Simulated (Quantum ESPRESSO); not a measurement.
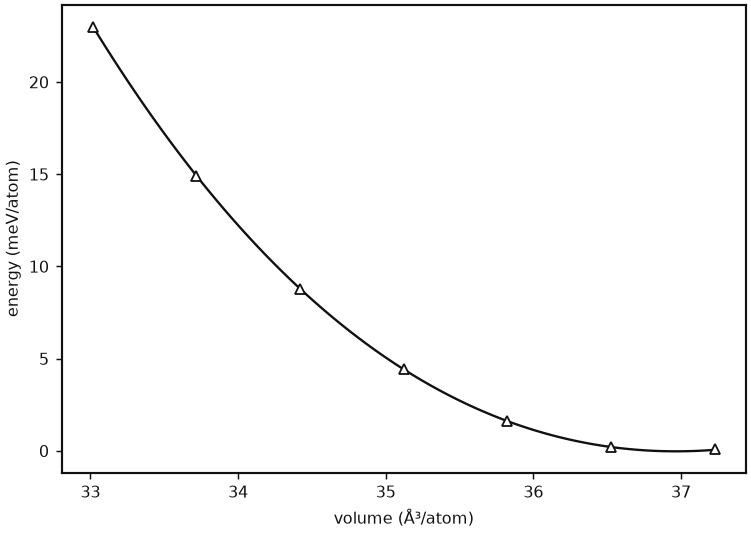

Plotted: energy against volume.

Method: plane-wave DFT, no spin polarisation; energies at scaled volumes of the given cell, shape and fractions fixed, counted from the fit's minimum, third-order Birch-Murnaghan fit (Quantum ESPRESSO 7.5). Level: PBE.

For which of these solids was it computed?
A. SrCd, Pm-3m (No. 221)
B. RbBr, Pm-3m (No. 221)
C. TaSeS, P3m1 (No. 156)
D. SnSeS, P3m1 (No. 156)

B, RbBr: energy from 0.08 meV/atom to 22.98 meV/atom, V0 36.97 Å³/atom, B0 14 GPa. The others give: SnSeS, energy from 0.29 meV/atom to 48.68 meV/atom, V0 26.81 Å³/atom, B0 60.9 GPa; SrCd, energy from 0.01 meV/atom to 40.05 meV/atom, V0 33.94 Å³/atom, B0 24.8 GPa; TaSeS, energy from 0.08 meV/atom to 27.45 meV/atom, V0 21.71 Å³/atom, B0 112 GPa.

For SnSeS, limits of the calculation: the atomic fractions, and in a volume scan the shape, are frozen while scaling, which makes layered, chain and framework solids too stiff.

For SrCd, limits of the calculation: the fit and the printed pressures may not fully agree, or the minimum may lie near the end of the range.

For TaSeS, limits of the calculation: the atomic fractions, and in a volume scan the shape, are frozen while scaling, which makes layered, chain and framework solids too stiff.

Wall-clock times: PBE single point (6 runs, 2 atoms), 21 to 22 s each; PBE equation of state (4 runs, 2 to 3 atoms), 2.5 to 7.4 min each. They ran on one thread of Arm Neoverse V1 or Arm Neoverse V2. Launch command: `OMP_NUM_THREADS=1 pw.x -in pw.in > pw.out`. This isn't a like-for-like benchmark. The hosts were shared with other jobs, which can slow a run.
